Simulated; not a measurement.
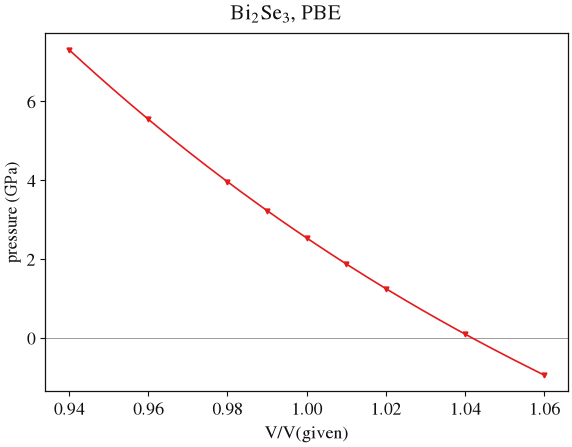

The plot gives the computed pressure against V/V(given) for Bi₂Se₃, space group R-3m (No. 166).

Starting cell:
```cif
data_structure
_symmetry_space_group_name_H-M 'P 1'
_symmetry_Int_Tables_number 1
_cell_length_a 9.8405
_cell_length_b 9.8405
_cell_length_c 9.8405
_cell_angle_alpha 24.304
_cell_angle_beta 24.304
_cell_angle_gamma 24.304
_cell_volume 141.89
loop_
_atom_site_label
_atom_site_type_symbol
_atom_site_fract_x
_atom_site_fract_y
_atom_site_fract_z
_atom_site_occupancy
Bi1 Bi 0.40080 0.40080 0.40080 1
Bi2 Bi 0.59920 0.59920 0.59920 1
Se1 Se 0.00000 0.00000 0.00000 1
Se2 Se 0.21170 0.21170 0.21170 1
Se3 Se 0.78830 0.78830 0.78830 1
```

How it was computed, with an electronic-structure code: periodic Kohn-Sham DFT of a crystal at fixed atoms, scaled to the stated factor times the given cell; pressure positive in compression. Level: PBE, no spin-orbit coupling.

- method: all-electron PAW
- relativity: scalar
- k mesh: 6×6×6
- occupations: Fermi–Dirac
- smearing width: 0.03 eV
- nucleus: Gaussian

V(given) is 28.38 Å³/atom.

From this curve and the settings, what does the calculation give for the largest field gradient Vzz at the same points?

The largest field gradient Vzz falls from 7.753 1e21 V/m² at V/V(given) 0.94 to 7.627 1e21 V/m² at 1.06.

```json
{"V/V(given)": "0.94", "largest field gradient Vzz (1e21 V/m²)": "7.753"}
{"V/V(given)": "0.96", "largest field gradient Vzz (1e21 V/m²)": "7.737"}
{"V/V(given)": "0.98", "largest field gradient Vzz (1e21 V/m²)": "7.718"}
{"V/V(given)": "0.99", "largest field gradient Vzz (1e21 V/m²)": "7.708"}
{"V/V(given)": "1.00", "largest field gradient Vzz (1e21 V/m²)": "7.697"}
{"V/V(given)": "1.01", "largest field gradient Vzz (1e21 V/m²)": "7.686"}
{"V/V(given)": "1.02", "largest field gradient Vzz (1e21 V/m²)": "7.675"}
{"V/V(given)": "1.04", "largest field gradient Vzz (1e21 V/m²)": "7.652"}
{"V/V(given)": "1.06", "largest field gradient Vzz (1e21 V/m²)": "7.627"}
```

Keep in mind: field gradient without spin-orbit coupling on heavy atoms; no spin-orbit coupling on heavy atoms; small gap, it may come from the mesh; the atomic fractions, and in a volume scan the shape, are frozen while scaling, which makes layered, chain and framework solids too stiff.

Time and hardware: 9 timed runs behind this (inputs of 5 atoms) took 5.7 to 26 s of wall time each (median 10 s), on 2 threads of various Arm Neoverse and Intel Xeon processors. Launch command: `dft run input.yaml --threads 2 --pin off --max-ram 6144MiB --backend cpu --events-out ev --progress --plain --runs-dir out`. The hosts were shared, so the times are rough. The program was a development build.
